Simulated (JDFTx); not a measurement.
## Run report: TaRu, geometry relaxation (part 2 of 2)

TaRu (Pm-3m, 2 atoms in the cell); Kohn-Sham DFT of a periodic cell, SCAN, SG15-PBE-1.2, no spin polarisation (JDFTx 1.7.0 (patched build)); cutoff 1088.45 eV, 2×2×2 k-mesh, fermi-dirac of 0.05 eV. The structure derives from an entry of the Crystallography Open Database. The settings are looser than a standard set-up, so the numbers are not reference values.

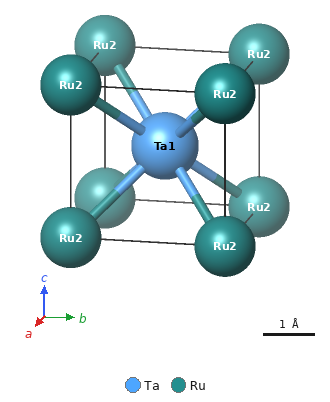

Fig. 1: The geometry at step 3 of the log (ball-and-stick view of the cell of the calculation, seen slightly off an axis; atoms are numbered from 1 in the order of the input).

### Log, continued
```
-------- Electronic minimization -----------
Will mix electronic and kinetic density at each iteration.
	FillingsUpdate:  mu: +1.108334379  nElectrons: 43.000000
	FillingsUpdate:  mu: +1.077478115  nElectrons: 43.000000
SCF: Cycle:  0   F: -341.941198767275012   dF: -6.991e-03   |Residual|: 7.797e-01   |deigs|: 6.619e-04
	FillingsUpdate:  mu: +1.086449635  nElectrons: 43.000000
SCF: Cycle:  1   F: -341.940250243381627   dF: +9.485e-04   |Residual|: 3.382e-01   |deigs|: 1.953e-02
	FillingsUpdate:  mu: +1.089224177  nElectrons: 43.000000
[... 13 further cycles ...]
SCF: Cycle: 15   F: -341.951599481405310   dF: -1.357e-10   |Residual|: 1.501e-05   |deigs|: 6.357e-07
	FillingsUpdate:  mu: +1.088387628  nElectrons: 43.000000
SCF: Cycle: 16   F: -341.951599481461813   dF: -5.650e-11   |Residual|: 7.478e-06   |deigs|: 2.297e-07
SCF: Converged (|Delta E|<1.000000e-09 for 2 iters).

Setting wave functions to eigenvectors of Hamiltonian
# Lattice vectors:
R =
[      5.88386            0            0  ]
[            0      5.88386            0  ]
[            0            0      5.88386  ]
unit cell volume = 203.698

# Strain tensor in Cartesian coordinates:
[   -0.0230293            0            0  ]
[            0   -0.0230293            0  ]
[            0            0   -0.0230293  ]

# Stress tensor in Cartesian coordinates [Eh/a0^3]:
[  5.87673e-06            0            0  ]
[            0  5.87673e-06            0  ]
[            0            0  5.87673e-06  ]

# Ionic positions in lattice coordinates:
ion Ta   0.500000000000000   0.500000000000000   0.500000000000000 1
ion Ru   0.000000000000000   0.000000000000000  -0.000000000000000 1

# Forces in Cartesian coordinates:
force Ta   0.000000000000000   0.000000000000000   0.000000000000000 1
force Ru  -0.000000000000000  -0.000000000000000   0.000000000000000 1

# Energy components:
   Eewald =     -296.3708795114267218
       EH =       63.0449526932624309
     Eloc =     -159.1535021206648253
      Enl =      -49.3522488888153532
      Exc =      -29.7118025710514111
       KE =      129.5950956368191669
-------------------------------------
     Etot =     -341.9483847618767527
       TS =        0.0032147195850353
-------------------------------------
        F =     -341.9515994814618125

LatticeMinimize: Iter:   4  F: -341.951599481461813  |grad|_K:  3.443e-04  alpha:  1.000e+00  linmin:  1.000e+00

-------- Electronic minimization -----------
Will mix electronic and kinetic density at each iteration.
	FillingsUpdate:  mu: +1.088387628  nElectrons: 43.000000
	FillingsUpdate:  mu: +1.089636845  nElectrons: 43.000000
SCF: Cycle:  0   F: -341.951580330320212   dF: -1.014e-05   |Residual|: 3.242e-02   |deigs|: 1.127e-06
	FillingsUpdate:  mu: +1.089265470  nElectrons: 43.000000
SCF: Cycle:  1   F: -341.951533305489988   dF: +4.702e-05   |Residual|: 1.902e-02   |deigs|: 8.060e-04
	FillingsUpdate:  mu: +1.089458508  nElectrons: 43.000000
[... 8 further cycles ...]
SCF: Cycle: 10   F: -341.951599943518886   dF: -1.789e-10   |Residual|: 1.080e-04   |deigs|: 2.110e-06
	FillingsUpdate:  mu: +1.089207024  nElectrons: 43.000000
SCF: Cycle: 11   F: -341.951599943722840   dF: -2.040e-10   |Residual|: 7.794e-05   |deigs|: 8.222e-07
SCF: Converged (|Delta E|<1.000000e-09 for 2 iters).

Setting wave functions to eigenvectors of Hamiltonian
# Lattice vectors:
R =
[      5.88252            0            0  ]
[            0      5.88252            0  ]
[            0            0      5.88252  ]
unit cell volume = 203.559

# Strain tensor in Cartesian coordinates:
[   -0.0232525            0            0  ]
[            0   -0.0232525            0  ]
[            0            0   -0.0232525  ]

# Stress tensor in Cartesian coordinates [Eh/a0^3]:
[  3.36363e-07            0            0  ]
[            0  3.36363e-07            0  ]
[            0            0  3.36363e-07  ]

# Ionic positions in lattice coordinates:
ion Ta   0.500000000000000   0.500000000000000   0.500000000000000 1
ion Ru   0.000000000000000   0.000000000000000  -0.000000000000000 1

# Forces in Cartesian coordinates:
force Ta  -0.000000000000000  -0.000000000000000  -0.000000000000000 1
force Ru   0.000000000000000   0.000000000000000  -0.000000000000000 1

# Energy components:
   Eewald =     -296.4386001783657321
       EH =       63.0123696931505961
     Eloc =     -159.0546415529229591
      Enl =      -49.3517239612421577
      Exc =      -29.7128595342173263
       KE =      129.5970623824169934
-------------------------------------
     Etot =     -341.9483931511805963
       TS =        0.0032067925422317
-------------------------------------
        F =     -341.9515999437228402

LatticeMinimize: Iter:   5  F: -341.951599943722840  |grad|_K:  1.969e-05  alpha:  1.000e+00  linmin: -1.000e+00

-------- Electronic minimization -----------
Will mix electronic and kinetic density at each iteration.
	FillingsUpdate:  mu: +1.089207024  nElectrons: 43.000000
	FillingsUpdate:  mu: +1.089278243  nElectrons: 43.000000
SCF: Cycle:  0   F: -341.951599532019713   dF: +3.256e-07   |Residual|: 1.940e-03   |deigs|: 3.146e-09
	FillingsUpdate:  mu: +1.089241895  nElectrons: 43.000000
SCF: Cycle:  1   F: -341.951581554875304   dF: +1.798e-05   |Residual|: 7.442e-03   |deigs|: 8.524e-05
	FillingsUpdate:  mu: +1.089257523  nElectrons: 43.000000
[... 7 further cycles ...]
SCF: Cycle:  9   F: -341.951599948365640   dF: -4.223e-11   |Residual|: 7.741e-06   |deigs|: 7.740e-07
	FillingsUpdate:  mu: +1.089252678  nElectrons: 43.000000
SCF: Cycle: 10   F: -341.951599948367743   dF: -2.103e-12   |Residual|: 5.615e-06   |deigs|: 3.098e-07
SCF: Converged (|Delta E|<1.000000e-09 for 2 iters).

Setting wave functions to eigenvectors of Hamiltonian
LatticeMinimize: 	Wolfe criterion not satisfied: alpha: 1  (E-E0)/|gdotd0|: -1.77276  gdotd/gdotd0: 1.07503 (taking cubic step)

-------- Electronic minimization -----------
Will mix electronic and kinetic density at each iteration.
	FillingsUpdate:  mu: +1.089252678  nElectrons: 43.000000
	FillingsUpdate:  mu: +1.089267299  nElectrons: 43.000000
SCF: Cycle:  0   F: -341.951599942941584   dF: +2.052e-09   |Residual|: 2.730e-04   |deigs|: 1.095e-10
	FillingsUpdate:  mu: +1.089263828  nElectrons: 43.000000
SCF: Cycle:  1   F: -341.951599723614095   dF: +2.193e-07   |Residual|: 8.366e-04   |deigs|: 9.091e-06
	FillingsUpdate:  mu: +1.089264678  nElectrons: 43.000000
[... 3 further cycles ...]
SCF: Cycle:  5   F: -341.951599948382921   dF: -5.955e-10   |Residual|: 6.413e-05   |deigs|: 6.125e-07
	FillingsUpdate:  mu: +1.089262426  nElectrons: 43.000000
SCF: Cycle:  6   F: -341.951599948912985   dF: -5.301e-10   |Residual|: 2.879e-05   |deigs|: 1.522e-06
SCF: Converged (|Delta E|<1.000000e-09 for 2 iters).

Setting wave functions to eigenvectors of Hamiltonian
# Lattice vectors:
R =
[      5.88243            0            0  ]
[            0      5.88243            0  ]
[            0            0      5.88243  ]
unit cell volume = 203.549

# Strain tensor in Cartesian coordinates:
[   -0.0232675            0            0  ]
[            0   -0.0232675            0  ]
[            0            0   -0.0232675  ]

# Stress tensor in Cartesian coordinates [Eh/a0^3]:
[  1.54347e-07            0            0  ]
[            0  1.54347e-07            0  ]
[            0            0  1.54347e-07  ]

# Ionic positions in lattice coordinates:
ion Ta   0.500000000000000   0.500000000000000   0.500000000000000 1
ion Ru   0.000000000000000   0.000000000000000  -0.000000000000000 1

# Forces in Cartesian coordinates:
force Ta   0.000000000000000   0.000000000000000   0.000000000000000 1
force Ru   0.000000000000000   0.000000000000000   0.000000000000000 1

# Energy components:
   Eewald =     -296.4431571376095462
       EH =       63.0102434866008352
     Eloc =     -159.0480182564522806
      Enl =      -49.3516904598235939
      Exc =      -29.7129291864234268
       KE =      129.5971578660826822
-------------------------------------
     Etot =     -341.9483936876253551
       TS =        0.0032062612876555
-------------------------------------
        F =     -341.9515999489129854

LatticeMinimize: Iter:   6  F: -341.951599948912985  |grad|_K:  9.035e-06  alpha:  1.205e+00  linmin: -1.000e+00
LatticeMinimize: Converged (|Delta F|<1.000000e-06 for 2 iters).

Dumping 'run.eigStats' ...
	eMin: -1.699877 at state 0 ( [ +0.000000 +0.000000 +0.000000 ] spin 0 )
	HOMO: +1.088077 at state 1 ( [ +0.000000 +0.000000 +0.500000 ] spin 0 )
	mu  : +1.089262
	LUMO: +1.090685 at state 3 ( [ +0.500000 +0.500000 +0.500000 ] spin 0 )
	eMax: +1.676984 at state 1 ( [ +0.000000 +0.000000 +0.500000 ] spin 0 )
	HOMO-LUMO gap: +0.002608
	Optical gap  : +0.011084 at state 2 ( [ +0.000000 +0.500000 +0.500000 ] spin 0 )
Done!
```

### Trajectory as extended XYZ (Å, eV, eV/Å), 7 frames, from step=0 to step=6
```
2
Lattice="3.1870 0.0000 0.0000 0.0000 3.1870 0.0000 0.0000 0.0000 3.1870" Properties=species:S:1:pos:R:3:forces:R:3 step=0 energy=-9304.91050
Ta    1.5935    1.5935    1.5935    0.0000   0.0000   0.0000
Ru    0.0000    0.0000    0.0000    0.0000   0.0000   0.0000
2
Lattice="3.1813 0.0000 0.0000 0.0000 3.1813 0.0000 0.0000 0.0000 3.1813" Properties=species:S:1:pos:R:3:forces:R:3 step=1 energy=-9304.91956
Ta    1.5906    1.5906    1.5906    0.0000   0.0000   0.0000
Ru    0.0000    0.0000    0.0000    0.0000   0.0000   0.0000
2
Lattice="3.1325 0.0000 0.0000 0.0000 3.1325 0.0000 0.0000 0.0000 3.1325" Properties=species:S:1:pos:R:3:forces:R:3 step=2 energy=-9304.96999
Ta    1.5662    1.5662    1.5662    0.0000   0.0000   0.0000
Ru    0.0000    0.0000    0.0000    0.0000   0.0000   0.0000
2
Lattice="3.0964 0.0000 0.0000 0.0000 3.0964 0.0000 0.0000 0.0000 3.0964" Properties=species:S:1:pos:R:3:forces:R:3 step=3 energy=-9304.97148
Ta    1.5482    1.5482    1.5482    0.0000   0.0000   0.0000
Ru    0.0000    0.0000    0.0000    0.0000   0.0000   0.0000
2
Lattice="3.1136 0.0000 0.0000 0.0000 3.1136 0.0000 0.0000 0.0000 3.1136" Properties=species:S:1:pos:R:3:forces:R:3 step=4 energy=-9304.97705
Ta    1.5568    1.5568    1.5568    0.0000   0.0000   0.0000
Ru    0.0000    0.0000    0.0000    0.0000   0.0000   0.0000
2
Lattice="3.1129 0.0000 0.0000 0.0000 3.1129 0.0000 0.0000 0.0000 3.1129" Properties=species:S:1:pos:R:3:forces:R:3 step=5 energy=-9304.97706
Ta    1.5564    1.5564    1.5564    0.0000   0.0000   0.0000
Ru    0.0000    0.0000    0.0000    0.0000   0.0000   0.0000
2
Lattice="3.1128 0.0000 0.0000 0.0000 3.1128 0.0000 0.0000 0.0000 3.1128" Properties=species:S:1:pos:R:3:forces:R:3 step=6 energy=-9304.97706
Ta    1.5564    1.5564    1.5564    0.0000   0.0000   0.0000
Ru    0.0000    0.0000    0.0000    0.0000   0.0000   0.0000
```

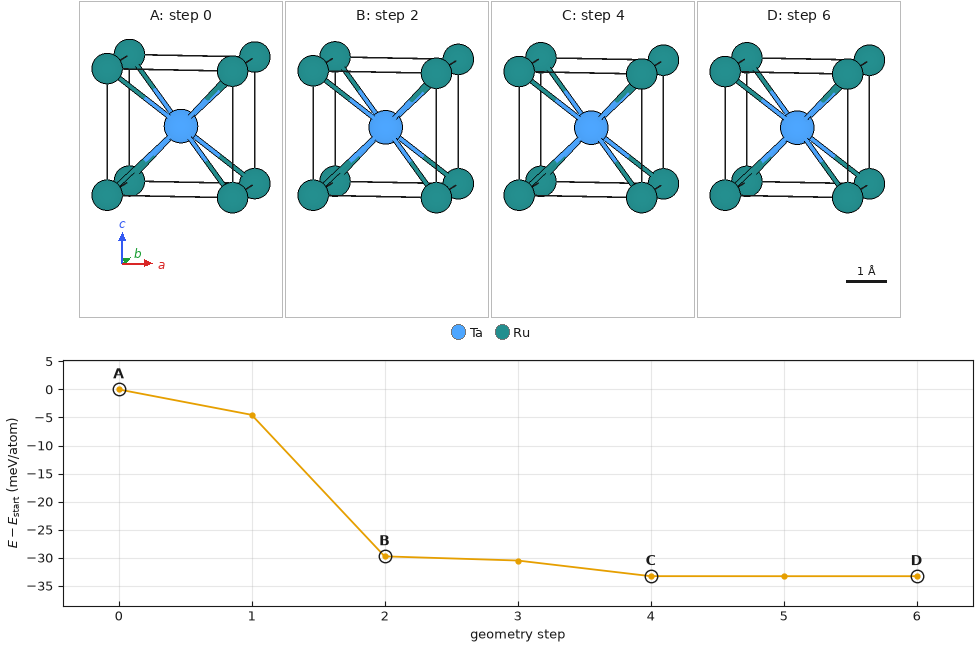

Fig. 2: Frames of the relaxation (ball-and-stick view of the cell of the calculation, seen slightly off an axis) above the curves, on which the letters mark them (steps are counted from 0).

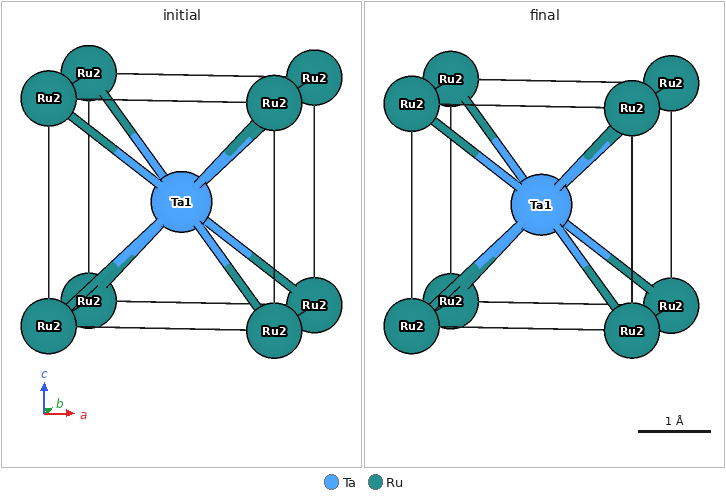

Fig. 3: Before (left) and after (right) the relaxation, at one scale (ball-and-stick view of the cell of the calculation, seen slightly off an axis). The energy falls by 33.3 meV per atom in 6 geometry steps. All forces vanish by symmetry, so only the cell relaxes. The atoms keep their places relative to the cell (all moves are under 0.005 Å). Cell: a = b = c 3.187 → 3.113 Å (−2.3 %). Volume −6.8 %. Distances before and after: Ta1–Ru2 2.760 → 2.696 Å. The space group stays Pm-3m (No. 221). (Atoms are counted from 1 in the order of the input.)

This output came from the following input.

### Input
```
lattice \
    6.0225571592     0.0000000000     0.0000000000 \
    0.0000000000     6.0225571592     0.0000000000 \
    0.0000000000     0.0000000000     6.0225571592
coords-type Lattice
ion Ta     0.5000000000     0.5000000000     0.5000000000 1
ion Ru     0.0000000000     0.0000000000     0.0000000000 1

ion-species pseudo/Ta.upf
ion-species pseudo/Ru.upf
elec-cutoff 40 320
elec-ex-corr mgga-x-scan mgga-c-scan
kpoint-folding 2 2 2
elec-smearing Fermi 0.0018374661
elec-n-bands 29
electronic-SCF nIterations 100 energyDiffThreshold 1e-09
electronic-minimize nIterations 30 energyDiffThreshold 1e-7
forces-output-coords Cartesian
lattice-minimize nIterations 40 energyDiffThreshold 1e-6

dump-name run.$VAR
dump End Ecomponents EigStats BandEigs Kpoints Forces Stress
```

Launch command:
```bash
jdftx -c 1 -i TaRu.in -o TaRu.out
```

### Key numbers

| quantity | value |
| --- | --- |
| outcome | converged |
| space group (tolerance 0.01 Å) | Pm-3m (221) |
| electrons treated | 43 |
| free energy | −9304.9771 eV |
| Fermi energy | 29.640 eV |
| gap on the k-point mesh | none (metallic) |
| pressure | 0.00 GPa |
| final volume | 30.16 Å³ |
| largest force (length of the vector) at the end | under 0.001 eV/Å |
| final cell | a = 3.113 Å, b = 3.113 Å, c = 3.113 Å, α = 90.00°, β = 90.00°, γ = 90.00° |
| hardware | 1 thread of Intel Xeon (Granite Rapids), 32 GiB of memory available, shared host |

### Notes

Settings noted for this run: functional set to SCAN. The settings depart from the standard set-up of this series, which can bear on the numbers. Points of doubt noted for this run: coarse mesh; metagga forces on grid. Spin–orbit coupling is left out, which matters for Ta.
